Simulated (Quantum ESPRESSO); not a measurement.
## Energy of GaSe along an even scaling of the cell

System: GaSe (R3m, 4 atoms in the cell).
Method: Kohn-Sham DFT of a periodic cell, LDA, GBRV 1.5 LDA, no spin polarisation (Quantum ESPRESSO 7.5).

The 7 runs differ only in the geometry, by an even scaling of the cell at fixed fractional positions. The structure derives from a Materials Project entry.

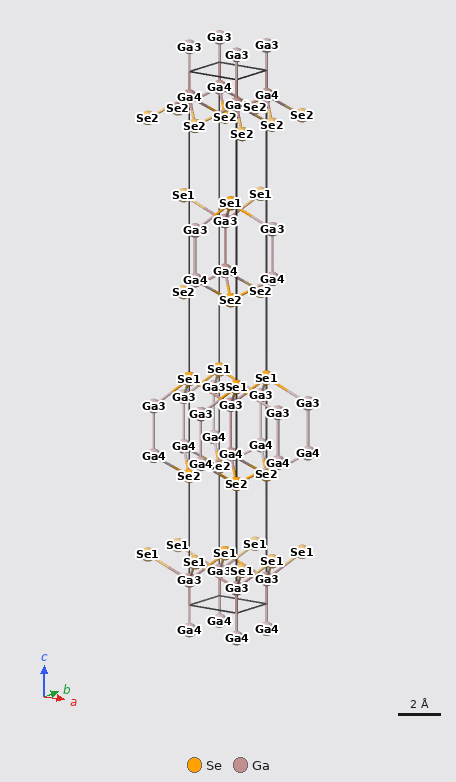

Figure 1. The structure of run 4 (ball-and-stick view of the cell 3 times as large as that of the calculation, set on its symmetry axes, seen slightly off an axis; neighbours outside the cell are drawn fainter; atoms are numbered from 1 in the order of the input).

## Input of run 4
```
&CONTROL
  calculation = 'scf'
  prefix = 'pwscf'
  outdir = './tmp'
  pseudo_dir = './pseudo'
  tstress = .true.
  disk_io = 'nowf'
/
&SYSTEM
  ibrav = 0
  nat = 4
  ntyp = 2
  ecutwfc = 56
  ecutrho = 448
  nbnd = 34
  occupations = 'smearing'
  smearing = 'fd'
  degauss = 0.00367493
/
&ELECTRONS
  conv_thr = 8d-10
  electron_maxstep = 120
  mixing_beta = 0.5
/
ATOMIC_SPECIES
Se    78.9710 se_lda_v1.uspp.F.UPF
Ga    69.7230 ga_lda_v1.4.uspp.F.UPF
CELL_PARAMETERS angstrom
   1.8870902652    1.0895120726    8.7046986292
  -1.8870902652    1.0895120726    8.7046986292
   0.0000000000   -2.1790241452    8.7046986292
ATOMIC_POSITIONS crystal
Se     0.5759746700    0.5759746700    0.5759746700
Se     0.7576723700    0.7576723700    0.7576723700
Ga     0.9535395200    0.9535395200    0.9535395200
Ga     0.0468134400    0.0468134400    0.0468134400
K_POINTS automatic
6 6 6 0 0 0
```

Command:
```bash
OMP_NUM_THREADS=1 mpirun -n 2 pw.x -nk 2 -in pw.in > pw.out
```

Lattice vectors (Å) and fractional positions of run 4:
```
   1.887090    1.089512    8.704699
  -1.887090    1.089512    8.704699
   0.000000   -2.179024    8.704699
Se  0.575975  0.575975  0.575975
Se  0.757672  0.757672  0.757672
Ga  0.953540  0.953540  0.953540
Ga  0.046813  0.046813  0.046813
```

Run 2 differs from it as follows:
```diff
-   1.8870902652    1.0895120726    8.7046986292
-  -1.8870902652    1.0895120726    8.7046986292
-   0.0000000000   -2.1790241452    8.7046986292
+   1.8615859190    1.0747871314    8.5870531451
+  -1.8615859190    1.0747871314    8.5870531451
+   0.0000000000   -2.1495742629    8.5870531451
```

## Results, with one run withheld

| run | volume per atom (Å³) | free energy per atom, from the lowest run given (meV) | pressure (GPa) | gap on the mesh (eV) |
| --- | --- | --- | --- | --- |
| 1 | 25.235 | 0.64 | 1.31 | 1.37 |
| 2 | 25.772 | ? | ? | ? |
| 3 | 26.308 | 0.00 | −1.12 | 1.18 |
| 4 | 26.845 | 5.36 | −2.15 | 1.10 |
| 5 | 27.382 | 13.96 | −3.06 | 1.02 |
| 6 | 27.919 | 25.44 | −3.87 | 0.95 |
| 7 | 28.456 | 39.49 | −4.59 | 0.88 |

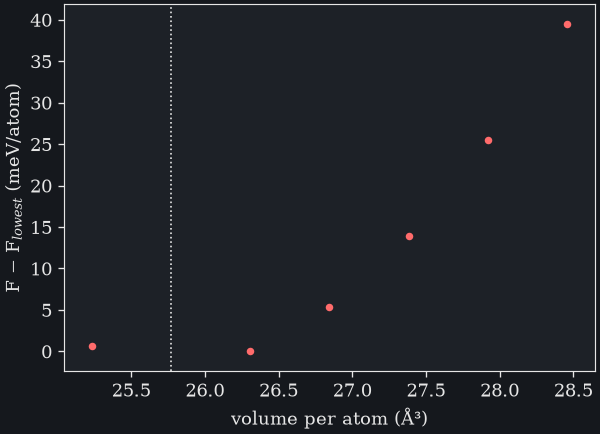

Figure 2. Free energy per atom of the runs given; the dotted line marks run 2.

What should run 2 give?

A cubic polynomial in V^(−2/3) (the Birch–Murnaghan form), fitted to the 6 runs given, misses them by under 0.01 meV per atom. With x = V^(−2/3) − 0.11114 Å⁻², it reads F = 7.3704 − 5358.2 x + 7.8175e+05 x² + 2.1204e+06 x³ (meV per atom). At run 2 it gives −1.72 meV per atom, and the run itself gives −1.72. The slope of the fit gives a pressure −dF/dV of 0.07 GPa there, and the run prints 0.02 GPa. The fit has its minimum at 25.803 Å³ per atom, where V d²F/dV² gives 58.1 GPa. Cell shape and fractional positions are held, so this is the stiffness under even scaling; the relaxed bulk modulus wasn't computed and can be far lower in a crystal of layers, chains or molecules like this one. The gap on the mesh goes, without turning, from 1.37 eV in run 1 to 0.88 eV in run 7; run 2 has 1.27 eV. These are gaps of this functional on this mesh, which can miss the band edges; they aren't the measured gap.

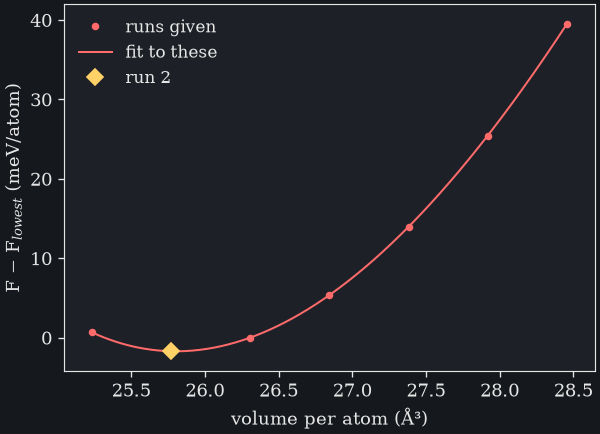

Figure 3. The fit and the withheld run.

## Some lines of the output (run 2)
```
[...]
     total energy              =    -916.40093168 Ry
     total energy              =    -916.46889536 Ry
     total energy              =    -916.48060450 Ry
     total energy              =    -916.48080285 Ry
     total energy              =    -916.48128912 Ry
     total energy              =    -916.48131841 Ry
     total energy              =    -916.48131970 Ry
     total energy              =    -916.48131975 Ry
     total energy              =    -916.48131978 Ry
     the Fermi energy is     6.1475 ev
!    total energy              =    -916.48131978 Ry
     The total energy is F=E-TS. E is the sum of the following terms:
     Computing stress (Cartesian axis) and pressure
          total   stress  (Ry/bohr**3)                   (kbar)     P=        0.24
```

Run times: 7 timed runs behind this (LDA single point; inputs of 4 atoms) needed 3.9 to 6.1 min of wall time each (median 5.7 min), on 2 MPI ranks of Arm Neoverse V2. The hosts were shared, so the times are rough.
